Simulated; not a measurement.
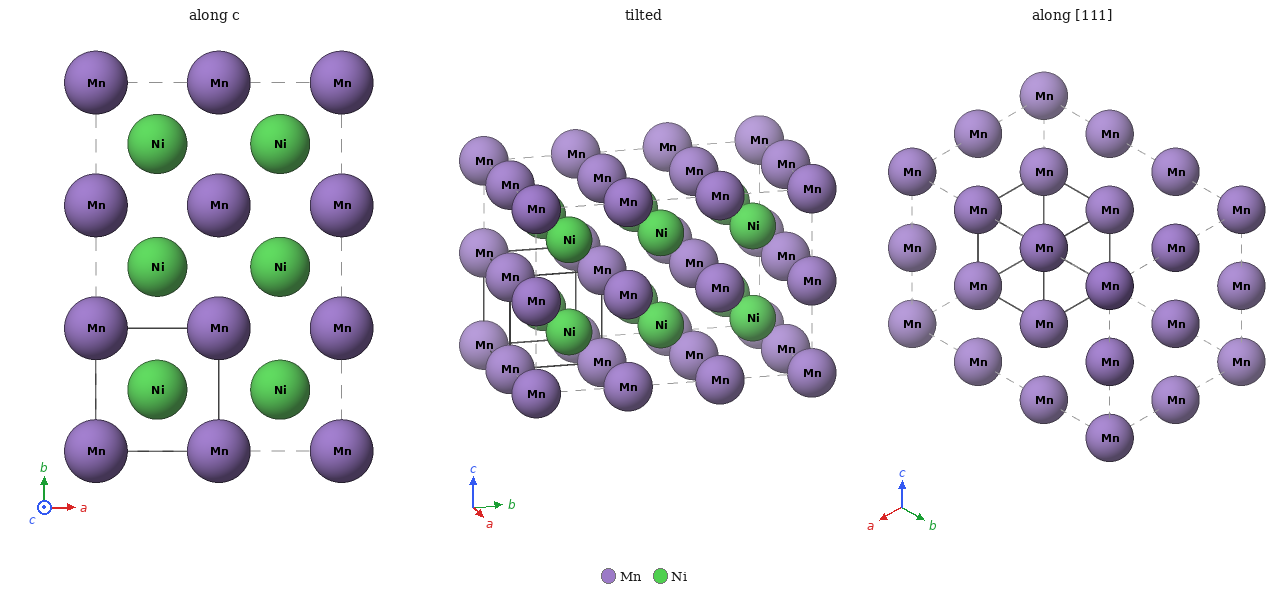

Crystal structure, spheres-only style, seen along the c axis, slightly off an axis and along [111]. 2×3×2 cells are drawn; the solid outline is the conventional unit cell. Cell: a = 2.955 Å, b = 2.955 Å, c = 2.955 Å, α = 90.00°, β = 90.00°, γ = 90.00°.

What is this?

This is MnNi. The structure has Pm-3m (No. 221) symmetry and a primitive cubic lattice. Type of structure: caesium chloride (CsCl, B2) type. Cell content 1 Mn, 1 Ni; Z = 1. Each Mn is bonded to eight Ni in a cubic arrangement at about 2.6 Å. The neighbours of Ni are eight Mn in a cubic arrangement at about 2.6 Å. Some metal-metal contacts may not be counted.

The structure comes from a structure as deposited in the Crystallography Open Database. The cell was then strained or its atoms displaced on purpose. An electronic-structure calculation with the program was run on it.

At this level of theory the cell isn't at rest (stretched, at -5 GPa), so its distances can differ from those at equilibrium, the more so the softer the solid.

Time and hardware: the run behind this (2 atoms in its input) needed 13 s of wall time on one thread (processor not recorded). The program was a development build.
